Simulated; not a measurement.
System: Ti, space group Fm-3m (No. 225).

Input of the run:
```
crystal:
  lattice:
    - [0.0, 2.0462648119, 2.0462648119]
    - [2.0462648119, 0.0, 2.0462648119]
    - [2.0462648119, 2.0462648119, 0.0]
  atoms:
    - { symbol: Ti, position: [0.0, 0.0, 0.0] }
basis:
  ecutwfc: 420
kpoints:
  mp_grid: { grid: [20, 20, 20] }
hamiltonian:
  xc: pbe
scf:
  occupations: { method: fermi_dirac, width: 0.15 }
output:
  eigenvalues: true
phonons:
  method: dfpt
  eigenvectors: true
  qmesh: [2, 2, 2]
  temperatures: { t_max: 1000, t_step: 100 }
  qpath:
    path:
      - [[0.0, 0.0, 0.0], [0.5, 0.0, 0.5], [0.625, 0.25, 0.625]]
      - [[0.375, 0.375, 0.75], [0.0, 0.0, 0.0], [0.5, 0.5, 0.5], [0.5, 0.25, 0.75], [0.5, 0.0, 0.5]]
    npoints: 8
```

Run as:
```bash
dft run input.yaml --threads 1 --pin off --max-ram 3072MiB --backend cpu --events-out ev --progress --plain --runs-dir out
```

Method: harmonic phonon frequencies at the irreducible points of a q mesh with atoms at rest in the given cell, q in fractions of the reciprocal cell vectors, no long-range term at q = 0, imaginary frequencies are negative, the first points where there are many; plane waves with PAW datasets. Level: PBE, no spin polarisation.

- wave cutoff: 420 eV
- k mesh: 20×20×20
- occupations: Fermi–Dirac
- smearing width: 0.15 eV
- volume relative to the relaxed cell: 0.98
- phonon method: linear response
- q mesh: 2×2×2

Describe the result: the phonon frequencies at several wave vectors (in fractions of the reciprocal vectors of the given cell).

No frequency is imaginary, so the structure is stable to these displacements at the wave vectors computed. The highest mode among the wave vectors computed lies at 219.2 cm⁻¹, at (0 −0.5 −0.5).

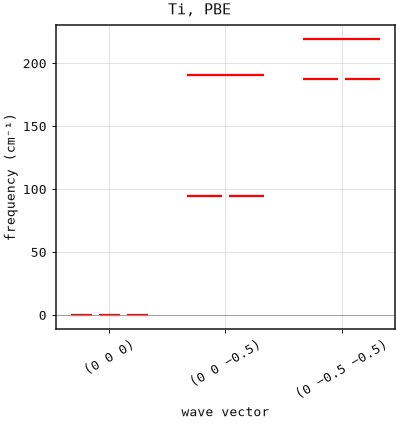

Imaginary frequencies are drawn as negative.

Limits of the calculation: metal sensitive to the k mesh.

The PBE phonon run behind this needed 88 s of wall time on one thread of Intel Xeon Platinum 8259CL (Skylake/Cascade Lake), with a peak memory of 1.3 GiB. The host was shared with other jobs. The program was a development build.
